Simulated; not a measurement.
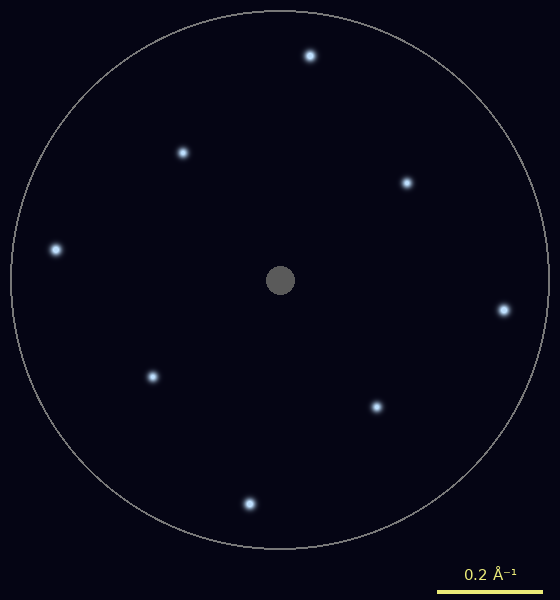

Simulated LEED pattern at 60 eV and normal incidence, from the upper face of a slab model. Spot positions follow from the surface net; brightness is a rough single-scattering estimate from the outer layers, good only for telling present from absent.

### Find the real-space surface cell from the pattern.

The spots form a square reciprocal net with shortest vectors 0.307 and 0.307 Å⁻¹ at 90.0°. The primitive real-space mesh has edges 3.26 and 3.26 Å at 90.0° (or its supplement) and area 10.6 Å².

The slab has composition ScCu (8 atoms a cell, 11.2 Å thick). Structure: coordinates from a relaxation in a fixed cell with the program, DFT PBE, scalar-relativistic, plane waves, PAW.

```xyz
8
Lattice="3.2587 0.0000 0.0000 0.0000 3.2587 0.0000 0.0000 0.0000 26.4054" Properties=species:S:1:pos:R:3 pbc="T T T"
Sc    1.6293    1.6293    7.6150
Cu    0.0000    0.0000    9.0658
Sc    1.6293    1.6293   10.7761
Cu    0.0000    0.0000   12.4370
Sc    1.6293    1.6293   14.0165
Cu    0.0000    0.0000   15.6097
Sc    1.6293    1.6293   17.2999
Cu    0.0000    0.0000   18.8016
```

Cost: the PBE relaxation behind this (8 atoms in its input) took 8.4 min of wall time on one thread (processor not recorded). The program was a development build.
